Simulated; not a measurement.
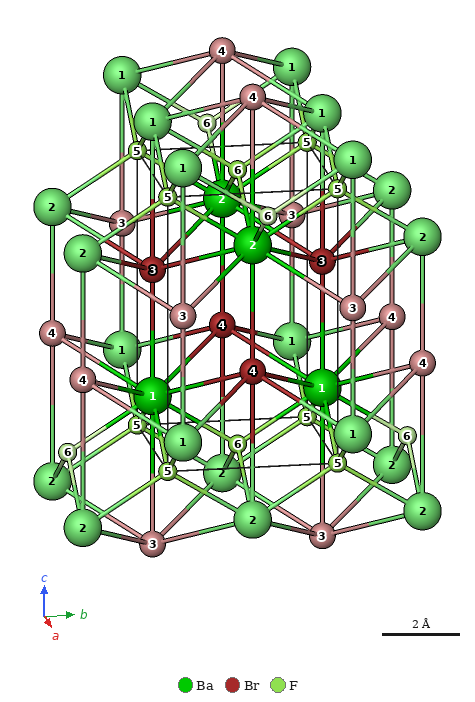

The structure as given in the input (ball-and-stick view of the cell of the calculation, seen slightly off an axis; neighbours outside the cell are drawn fainter; atoms are numbered from 1 in the order of the input). An atom can appear more than once, as a periodic image.

## Run report: BaBrF, band-structure calculation (part 1 of 2)

BaBrF (6 atoms in the cell), computed with Hartree-Fock, plane waves, PAW, no spin polarisation.

The structure derives from an entry of the Crystallography Open Database. The geometry comes from this level: r2SCAN. Figures and captions count atoms from 1; the log counts them from 0 in places.

## What the program printed
```
Warning: output.stress: scf.convergence.dr2_threshold = 1e-7 eV (the SCF's general default) is looser than the 6e-10 eV advised for a printed stress (1e-10 eV for each atom of the cell: 6). What an SCF threshold leaves in a stress goes as its square root, and in the free energy as the threshold itself, and one threshold admits the most on a small cell: of the crystals measured, under no hybrid functional and no lock of the moments, on runs that ended without the residual-converged pass, on stresses that held no estimate of that error, the worst erred by over 100 MPa in a component at 1e-7 eV an atom and by under 5 at 1e-10. Set scf.convergence.dr2_threshold to 6e-10 eV or tighter. The threshold is an SCF's pass mark: one that does not reach it within its budget of iterations ends unconverged, or closes short of it on a stop that the run arms, and scf.convergence.dr2_threshold's page says what that costs each kind of run
Warning: output.stress: scf.exx.energy_threshold = 1e-6 eV is looser than the 6e-8 eV advised for a stress under a hybrid functional (1e-8 eV for each atom of the cell: 6). Every SCF of the exchange loop can meet its threshold on dr2 while the loop round them stops early: no threshold on dr2 bounds what that leaves in the stress. Set scf.exx.energy_threshold to 6e-8 eV or tighter. The threshold is the loop's pass mark: a loop that does not reach it within its budget of cycles ends unconverged, and scf.exx.energy_threshold's page has the law
scf.n_extra_bands = 5 over 24 filled bands (N_el = 48.0): the run solves 29 bands
Engine: dft, x86_64-unknown-linux-gnu
Pseudopotentials: kind: paw
Pseudopotential: Ba, paw, valence charge 10, recommended cutoff 420 eV (normal), Ba.paw
Pseudopotential: Br, paw, valence charge 7, recommended cutoff 420 eV (normal), Br.paw
Pseudopotential: F, paw, valence charge 7, recommended cutoff 420 eV (normal), F.paw
Functional definition: HF
  exchange = exact_x
  correlation = 0
davidson cushion auto → on  (no smearing: the cushion is to keep the highest requested band from converging to the state above it; pin scf.eigensolver.cushion to override)
Crystal: 6 atoms, lattice volume = 153.002 Å³
Basis set: ecut = 420 eV, 2985 PW (Γ)
Bands: 29, of which v1, the nominal top of the filled ones, is band 24 counted from 1 (23 counted from 0)
Symmetry: 16 space group operations
Space group: P4/nmm (ITA 129), of the structure as read, at distance tolerance 5.3e-5 Å
k-points: 12 of 32
Non-local potential: Ba, projectors of the file, l = 0: 3, l = 1: 2, l = 2: 2, l = 3: 2
Non-local potential: Br, projectors of the file, l = 0: 2, l = 1: 2, l = 2: 2
Non-local potential: F, projectors of the file, l = 0: 2, l = 1: 2, l = 2: 1
PAW form: soft (Blöchl's): semilocal exchange-correlation on the pseudo side does not see the compensation charge
PAW frozen core: Ba, regenerated for the run's functional, and the local potential with it (the file was generated under x = pbe(κ = 0.804, μ = 0.2195149727645171), c = pbe(β = 0.06672455060314922))
PAW frozen core: Br, regenerated for the run's functional, and the local potential with it (the file was generated under x = pbe(κ = 0.804, μ = 0.2195149727645171), c = pbe(β = 0.06672455060314922))
PAW frozen core: F, regenerated for the run's functional, and the local potential with it (the file was generated under x = pbe(κ = 0.804, μ = 0.2195149727645171), c = pbe(β = 0.06672455060314922))
PAW one-centre angular grid: Ba, 194 points (default); XC on 64 Gauss nodes
PAW one-centre angular grid: Br, 110 points (default); XC on 64 Gauss nodes
PAW one-centre angular grid: F, 110 points (default); XC on 64 Gauss nodes
Initial density: superposition of atomic densities (neutral atoms: chi_scale 0, normalization atom), corrected by the library's trained network
Initial wavefunctions: pseudopotential atomic-orbital guess
Functional: x = pbe(κ = 0.804, μ = 0.2195149727645171), c = none, warm-up for x = 0 pbe(κ = 0.804, μ = 0.2195149727645171) + 1 exact, c = none
SCF iter   1: F=—  HF=-18818.816929 eV  |F-HF|=—  |Δ(HF+E_count)|=         —  Δρ=3.92e-3  dr2=2.59e-2  ethr=1.77e-3  ⟨swp⟩=13.6  Hψ=2089  notcnv=1
preconditioner: auto → none  [insulator: Δε(μ)=4.901 eV  Ē_g=11.895 eV  n_scr=36 (ndim 8)  ℏωp=19.0 eV  f_vac=0.004]
iter 2 solved again at ethr=5.20e-6 eV; its pass at ethr=5.39e-5 eV (dr2=2.49e-3 eV) is discarded
SCF iter   2: F=-18818.810604 eV  HF=-18818.811707 eV  |F-HF|=1.10e-3  |Δ(HF+E_count)|=   5.22e-3  Δρ=1.48e-3  dr2=2.45e-3  ethr=5.20e-6  ⟨swp⟩=4.1  Hψ=2066  notcnv=0  defer=2
SCF 1 stopped early in 2 iterations: F = -18818.810604 eV  dr2 = 2.45e-3
  greatest PAW one-centre occupation: 0.955 electrons in one spin orbital (limit 2), on the Ba atom at site 0 (counted from 0), in its partial waves of l = 0
Initial density: handed on by an earlier stage of this run
Initial wavefunctions: those handed on with the density
Functional: x = 0 pbe(κ = 0.804, μ = 0.2195149727645171) + 1 exact, c = none
Exchange kernel: α = 1.0000, full range, Wigner–Seitz truncation, v(0) = 9843.4038 eV·Å³, q-mesh 4×4×2, nearest image of the exchange supercell L = 14.96 Å, pair-density grid 30×30×45, without the augmentation charges, whose exchange is taken in its separable form by FFT convolution over the k-point mesh (sized by the pseudopotential files, 32×32×50 at the most), smooth part of the exact exchange by density-matrix convolution in up to 3.23 GiB of GPU memory as planned if the GPU has room (build and FFT work areas not counted)
Frozen-core exchange: fock
SCF iter   1: F=—  HF=-18866.226436 eV  |F-HF|=—  |Δ(HF+E_count)|=         —  Δρ=1.33e-2  dr2=2.82e-1  ethr=5.10e-5  ⟨swp⟩=7.7  Hψ=1898  notcnv=0
preconditioner: auto → none  [insulator: Δε(μ)=12.739 eV  Ē_g=22.444 eV  n_scr=36 (ndim 8)  ℏωp=19.0 eV  f_vac=0.004]
SCF iter   2: F=—  HF=-18866.065908 eV  |F-HF|=—  |Δ(HF+E_count)|=   1.61e-1  Δρ=6.75e-3  dr2=1.59e-1  ethr=5.10e-5  ⟨swp⟩=4.4  Hψ=1241  notcnv=0
SCF iter   3: F=—  HF=-18866.570210 eV  |F-HF|=—  |Δ(HF+E_count)|=   5.04e-1  Δρ=4.91e-3  dr2=6.54e-2  ethr=5.10e-5  ⟨swp⟩=5.1  Hψ=1451  notcnv=0
SCF iter   4: F=—  HF=-18866.606114 eV  |F-HF|=—  |Δ(HF+E_count)|=   3.59e-2  Δρ=3.44e-3  dr2=1.88e-2  ethr=5.10e-5  ⟨swp⟩=4.0  Hψ=1121  notcnv=0
SCF iter   5: F=—  HF=-18866.603494 eV  |F-HF|=—  |Δ(HF+E_count)|=   2.62e-3  Δρ=9.98e-4  dr2=1.93e-3  ethr=3.49e-5  ⟨swp⟩=4.0  Hψ=1077  notcnv=0
SCF iter   6: F=—  HF=-18866.604499 eV  |F-HF|=—  |Δ(HF+E_count)|=   1.00e-3  Δρ=1.17e-3  dr2=1.33e-3  ethr=2.07e-6  ⟨swp⟩=4.7  Hψ=1150  notcnv=0
SCF iter   7: F=-18866.603704 eV  HF=-18866.603735 eV  |F-HF|=3.11e-5  |Δ(HF+E_count)|=   7.64e-4  Δρ=2.11e-4  dr2=3.59e-5  ethr=2.07e-6  ⟨swp⟩=3.3  Hψ=921  notcnv=0
SCF 2 stopped early in 7 iterations: F = -18866.603704 eV  dr2 = 3.59e-5
  Residual-converged pass: ⟨swp⟩=5.8  Hψ=1542  notcnv=0  max |occ|·‖R‖ = 6.4e-6 eV (tolerance 6.7e-6 eV)  dr2=3.93e-5  dr2_onsite=3.88e-6  max |Δocc| = 0.0e0
  greatest PAW one-centre occupation: 0.954 electrons in one spin orbital (limit 2), on the Ba atom at site 1 (counted from 0), in its partial waves of l = 0
hybrid outer 1: dexx = +8.932e-1 eV, tail = 6.38e-3 eV
Exchange kernel: α = 1.0000, full range, Wigner–Seitz truncation, v(0) = 9843.4038 eV·Å³, q-mesh 4×4×2, nearest image of the exchange supercell L = 14.96 Å, pair-density grid 30×30×45, without the augmentation charges, whose exchange is taken in its separable form by FFT convolution over the k-point mesh (sized by the pseudopotential files, 32×32×50 at the most), smooth part of the exact exchange by density-matrix convolution in up to 3.23 GiB of GPU memory as planned if the GPU has room (build and FFT work areas not counted)
Frozen-core exchange: fock
SCF iter   1: F=—  HF=-18866.638171 eV  |F-HF|=—  |Δ(HF+E_count)|=         —  Δρ=4.42e-4  dr2=7.22e-5  ethr=6.65e-5  ⟨swp⟩=3.1  Hψ=879  notcnv=0
preconditioner: auto → none  [insulator: Δε(μ)=12.850 eV  Ē_g=22.360 eV  n_scr=36 (ndim 8)  ℏωp=19.0 eV  f_vac=0.010]
SCF iter   2: F=—  HF=-18866.638479 eV  |F-HF|=—  |Δ(HF+E_count)|=   3.08e-4  Δρ=2.84e-4  dr2=4.89e-5  ethr=1.25e-7  ⟨swp⟩=6.8  Hψ=1571  notcnv=0  defer=8
SCF iter   3: F=—  HF=-18866.638483 eV  |F-HF|=—  |Δ(HF+E_count)|=   4.01e-6  Δρ=8.57e-5  dr2=4.61e-6  ethr=8.51e-8  ⟨swp⟩=5.2  Hψ=981  notcnv=0  defer=5
SCF iter   4: F=—  HF=-18866.638483 eV  |F-HF|=—  |Δ(HF+E_count)|=   3.21e-7  Δρ=1.94e-5  dr2=5.60e-7  ethr=7.83e-9  ⟨swp⟩=5.7  Hψ=1180  notcnv=0
SCF iter   5: F=—  HF=-18866.638483 eV  |F-HF|=—  |Δ(HF+E_count)|=   4.70e-8  Δρ=1.03e-5  dr2=7.58e-8  ethr=8.50e-10  ⟨swp⟩=6.1  Hψ=1283  notcnv=0
SCF iter   6: F=—  HF=-18866.638483 eV  |F-HF|=—  |Δ(HF+E_count)|=   2.97e-8  Δρ=2.53e-6  dr2=4.26e-9  ethr=1.25e-10  ⟨swp⟩=6.8  Hψ=1061  notcnv=0  defer=12
SCF iter   7: F=-18866.638483 eV  HF=-18866.638483 eV  |F-HF|=3.17e-10  |Δ(HF+E_count)|=   1.86e-9  Δρ=6.69e-7  dr2=4.63e-10  ethr=5.99e-12  ⟨swp⟩=7.1  Hψ=1390  notcnv=0  defer=14
SCF 3 converged in 7 iterations: F = -18866.638483 eV  dr2 = 4.63e-10
  Residual-converged pass: ⟨swp⟩=3.7  Hψ=835  notcnv=0  max |occ|·‖R‖ = 7.3e-7 eV (tolerance 7.7e-7 eV)  dr2=4.62e-10  dr2_onsite=2.64e-11  max |Δocc| = 0.0e0
hybrid outer 2: dexx = +3.512e-4 eV, tail = 3.86e-5 eV, Δε = 2.58e-2 eV (about 2.59e-3 eV left of the loop's levels), ΔF = 2.06e-2 eV/Å (tail 2.08e-2)
Exchange kernel: α = 1.0000, full range, Wigner–Seitz truncation, v(0) = 9843.4038 eV·Å³, q-mesh 4×4×2, nearest image of the exchange supercell L = 14.96 Å, pair-density grid 30×30×45, without the augmentation charges, whose exchange is taken in its separable form by FFT convolution over the k-point mesh (sized by the pseudopotential files, 32×32×50 at the most), smooth part of the exact exchange by density-matrix convolution in up to 3.23 GiB of GPU memory as planned if the GPU has room (build and FFT work areas not counted)
Frozen-core exchange: fock
SCF iter   1: F=—  HF=-18866.638690 eV  |F-HF|=—  |Δ(HF+E_count)|=         —  Δρ=3.70e-5  dr2=1.08e-6  ethr=4.02e-7  ⟨swp⟩=3.7  Hψ=917  notcnv=0
preconditioner: auto → none  [insulator: Δε(μ)=12.849 eV  Ē_g=22.357 eV  n_scr=36 (ndim 8)  ℏωp=19.0 eV  f_vac=0.010]
SCF iter   2: F=—  HF=-18866.638691 eV  |F-HF|=—  |Δ(HF+E_count)|=   1.44e-6  Δρ=2.42e-5  dr2=4.30e-7  ethr=1.64e-9  ⟨swp⟩=5.5  Hψ=1361  notcnv=0
SCF iter   3: F=—  HF=-18866.638691 eV  |F-HF|=—  |Δ(HF+E_count)|=   7.81e-8  Δρ=1.19e-5  dr2=1.63e-7  ethr=7.71e-10  ⟨swp⟩=5.2  Hψ=1200  notcnv=0
SCF iter   4: F=—  HF=-18866.638691 eV  |F-HF|=—  |Δ(HF+E_count)|=   4.90e-8  Δρ=4.24e-6  dr2=1.64e-8  ethr=2.49e-10  ⟨swp⟩=5.1  Hψ=927  notcnv=0  defer=12
SCF iter   5: F=-18866.638691 eV  HF=-18866.638691 eV  |F-HF|=2.59e-9  |Δ(HF+E_count)|=   5.55e-9  Δρ=1.56e-6  dr2=2.92e-9  ethr=2.94e-11  ⟨swp⟩=6.2  Hψ=1104  notcnv=0  defer=8
SCF 4 converged in 5 iterations: F = -18866.638691 eV  dr2 = 2.92e-9
  Residual-converged pass: ⟨swp⟩=4.0  Hψ=1073  notcnv=0  max |occ|·‖R‖ = 9.8e-7 eV (tolerance 9.9e-7 eV)  dr2=2.91e-9  dr2_onsite=1.57e-10  max |Δocc| = 0.0e0
hybrid outer 3: dexx = +3.481e-6 eV, tail = 3.21e-7 eV, Δε = 4.49e-3 eV (about 5.10e-4 eV left of the loop's levels), ΔF = 8.19e-4 eV/Å (tail 1.88e-3)
Exchange kernel: α = 1.0000, full range, Wigner–Seitz truncation, v(0) = 9843.4038 eV·Å³, q-mesh 4×4×2, nearest image of the exchange supercell L = 14.96 Å, pair-density grid 30×30×45, without the augmentation charges, whose exchange is taken in its separable form by FFT convolution over the k-point mesh (sized by the pseudopotential files, 32×32×50 at the most), smooth part of the exact exchange by density-matrix convolution in up to 3.23 GiB of GPU memory as planned if the GPU has room (build and FFT work areas not counted)
Frozen-core exchange: fock
SCF iter   1: F=—  HF=-18866.638692 eV  |F-HF|=—  |Δ(HF+E_count)|=         —  Δρ=4.98e-6  dr2=2.30e-8  ethr=3.34e-9  ⟨swp⟩=4.5  Hψ=941  notcnv=0
SCF iter   2: F=-18866.638692 eV  HF=-18866.638692 eV  |F-HF|=3.73e-9  |Δ(HF+E_count)|=   3.70e-9  Δρ=2.48e-6  dr2=4.27e-9  ethr=4.04e-11  ⟨swp⟩=5.8  Hψ=1168  notcnv=0  defer=6
SCF 5 converged in 2 iterations: F = -18866.638692 eV  dr2 = 4.27e-9
  Residual-converged pass: ⟨swp⟩=4.0  Hψ=1071  notcnv=0  max |occ|·‖R‖ = 9.0e-7 eV (tolerance 9.9e-7 eV)  dr2=4.30e-9  dr2_onsite=2.17e-10  max |Δocc| = 0.0e0
```

Time and hardware: the run behind this (6 atoms in its input) took 42 s of wall time on one NVIDIA H100 GPU, with 2 threads of AMD EPYC 7R13 (Zen 3). The host was shared, so the time is rough. The program was a development build.
